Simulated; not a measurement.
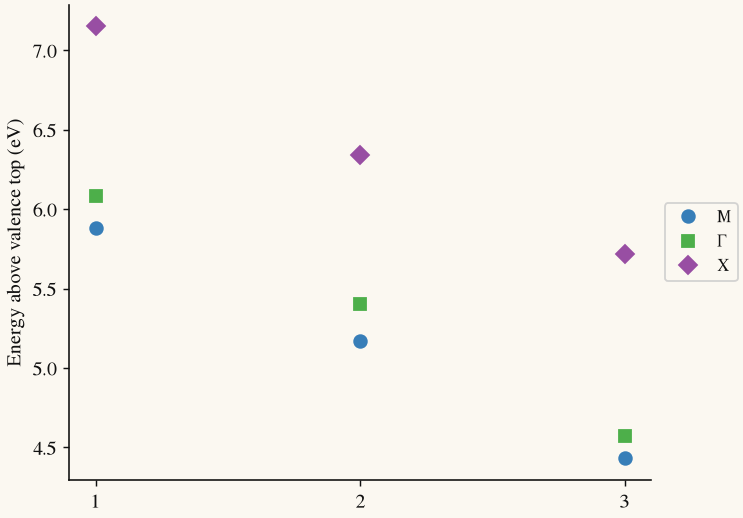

Lowest conduction level at each named k point, counted from the valence-band top at M, by several methods on one cell of cubic antiperovskite-type Li3OBr, space group Pm-3m (No. 221), 5 atoms in the cell, relaxed with r2SCAN; cubic a = 3.952 Å. All runs are without spin-orbit coupling and carry no moments.

### Which column is which method? They are r2SCAN, PBE and HSE06.

1 is HSE06; 2 is r2SCAN; 3 is PBE.

| method | program | M (eV) | Γ (eV) | X (eV) |
| --- | --- | --- | --- | --- |
| PBE | unnamed code | 4.43 | 4.57 | 5.72 |
| r2SCAN | unnamed code | 5.17 | 5.40 | 6.34 |
| HSE06 | unnamed code | 5.88 | 6.08 | 7.15 |

### Does HSE06 shift these levels rigidly from PBE?

The shifts are +1.45 eV at M, +1.51 eV at Γ and +1.43 eV at X, and at points that aren't plotted +1.60 eV (R): over the named points that both runs hold, a spread of 0.17 eV on a mean of 1.50 eV, so one shift describes them well.

Settings. PBE: built-in PAW set, 6×6×6 k mesh, 420 eV cutoff, Fermi-Dirac smearing of 0.02 eV. r2SCAN: built-in PAW set, 6×6×6 k mesh, 500 eV cutoff, fixed occupations. HSE06: built-in PAW set, 4×4×4 k mesh, 420 eV cutoff, fixed occupations.

Spin-orbit coupling is left out, which matters for Br. LDA, GGA and most meta-GGA functionals understate gaps. r2SCAN and HSE06: the PAW data sets were made with another functional.

Wall times with 5 atoms in the input: PBE single point, 1.1 s; r2SCAN single point, 2.5 s; HSE06 single point, 27 s. They ran on 4 threads of Arm Neoverse N1. Launch command: `dft run input.yaml --threads 4 --pin off --max-ram 4608MiB --backend cpu --events-out ev --progress --plain --runs-dir out`. The times give a sense of scale, and aren't a controlled comparison. The hosts were shared, so the times are rough. The program was a development build.
